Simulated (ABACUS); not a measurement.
# Energy of SrN$_{2}$ along an even scaling of the cell

System: SrN$_{2}$ (3 atoms in the cell).
Method: Kohn-Sham DFT of a periodic cell, PBE, PseudoDojo NC SR 0.4.1 PBE standard, no spin polarisation (ABACUS 3.10.1).

The 7 runs differ only in the geometry, by an even scaling of the cell at fixed fractional positions. The structure derives from a Materials Project entry.

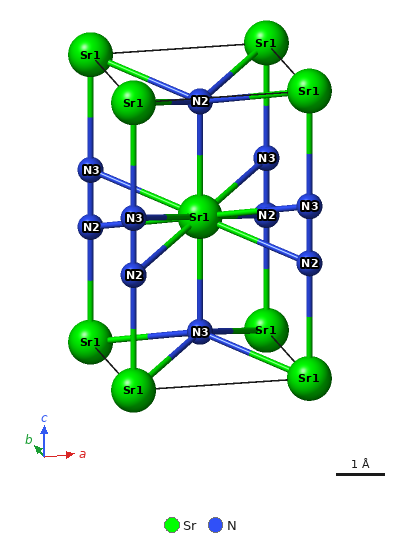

Figure 1. The structure of run 4 (ball-and-stick view of the cell 2 times as large as that of the calculation, set on its symmetry axes, seen slightly off an axis; atoms are numbered from 1 in the order of the input).

**Input of run 4**
```
INPUT_PARAMETERS
suffix              SrN2
calculation         scf
basis_type          pw
pseudo_dir          ./
symmetry            1
dft_functional      pbe
ecutwfc             84
pseudo_rcut         10
nspin               1
nbands              14
ks_solver           dav
smearing_method     fd
smearing_sigma      0.00367493
scf_thr             1e-08
scf_nmax            100
mixing_type         broyden
mixing_beta         0.7
cal_force           1
cal_stress          1
kpar                4
```

**File STRU of run 4**
```
ATOMIC_SPECIES
Sr 87.6200 Sr.upf
N 14.0070 N.upf

LATTICE_CONSTANT
1.8897261246

LATTICE_VECTORS
-1.9055202593 1.9055202593 3.1450337593
1.9055202593 -1.9055202593 3.1450337593
1.9055202593 1.9055202593 -3.1450337593

ATOMIC_POSITIONS
Direct

Sr
0.0
1
0.0000000000 0.0000000000 0.0000000000 1 1 1

N
0.0
2
0.4007078600 0.4007078600 0.0000000000 1 1 1
0.5992921400 0.5992921400 0.0000000000 1 1 1
```

**File KPT of run 4**
```
K_POINTS
0
Gamma
10 10 10 0 0 0
```

Command:
```bash
OMP_NUM_THREADS=1 mpirun -np 4 abacus > log
```

Run 6 differs from it as follows:
```diff
--1.9055202593 1.9055202593 3.1450337593
-1.9055202593 -1.9055202593 3.1450337593
-1.9055202593 1.9055202593 -3.1450337593
+-1.9305957699 1.9305957699 3.1864205286
+1.9305957699 -1.9305957699 3.1864205286
+1.9305957699 1.9305957699 -3.1864205286
```

**Results, with one run withheld**

```tsv
run	volume per atom (Å³)	free energy per atom, from the lowest run given (meV)	pressure (GPa)
1	14.313	28.68	8.80
2	14.617	14.58	6.06
3	14.922	5.42	3.60
4	15.226	0.71	1.38
5	15.531	0.00	−0.62
6	15.835	?	?
7	16.140	9.05	−4.04
```

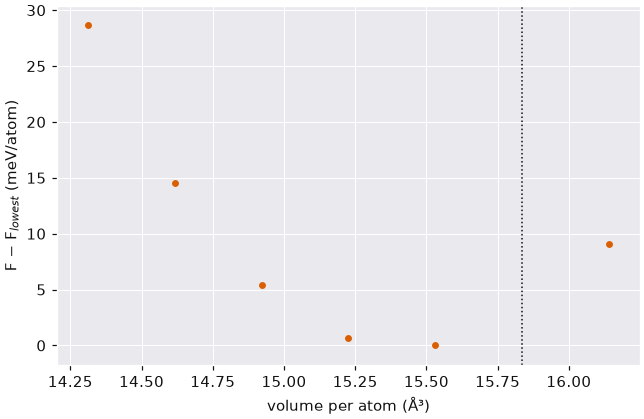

Figure 2. Free energy per atom of the runs given; the dotted line marks run 6.

What should run 6 give?

A cubic polynomial in V^(−2/3) (the Birch–Murnaghan form), fitted to the 6 runs given, misses them by at most 0.01 meV per atom. With x = V^(−2/3) − 0.16365 Å⁻², it reads F = 2.0769 + 1937.7 x + 4.1647e+05 x² + 4.3078e+05 x³ (meV per atom). At run 6 it gives 2.90 meV per atom, and the run itself gives 2.90. The slope of the fit gives a pressure −dF/dV of −2.41 GPa there, and the run prints −2.42 GPa. The fit has its minimum at 15.434 Å³ per atom, where V d²F/dV² gives 99.3 GPa. Cell shape and fractional positions are held, so this is the stiffness under even scaling; the relaxed bulk modulus wasn't computed.

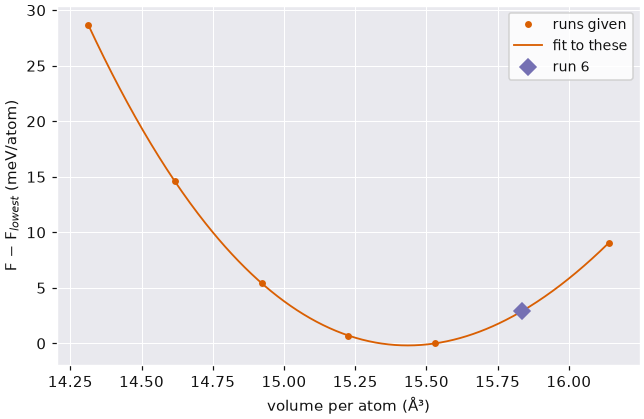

Figure 3. The fit and the withheld run.

**Some lines of the output (run 6)**
```
[...]
                          Volume (Bohr^3) = 320.584
                             Volume (A^3) = 47.5056
 E_Fermi        0.5677035494         7.7240030472
 E_Fermi        0.7255151697         9.8711402928
 E_Fermi        0.6716543737         9.1383265692
 E_Fermi        0.6794716498         9.2446860673
 E_Fermi        0.6799284001         9.2509004733
 E_Fermi        0.6799694960         9.2514596123
 E_KS(sigma->0) -110.0670548352      -1497.5391078375
 E_Fermi        0.6799991473         9.2518630385
 final etot is -1497.5458758 eV
 EFERMI = 9.2518630385 eV
 TOTAL-PRESSURE: -24.178315 KBAR
 !FINAL_ETOT_IS -1497.5458757859466914 eV
```

Time and hardware: 7 timed runs behind this (PBE equation of state; inputs of 3 atoms) took 16 to 21 s of wall time each (median 17 s), on 4 MPI ranks of AMD EPYC 9R14 (Zen 4). The hosts were shared, so the times are rough.
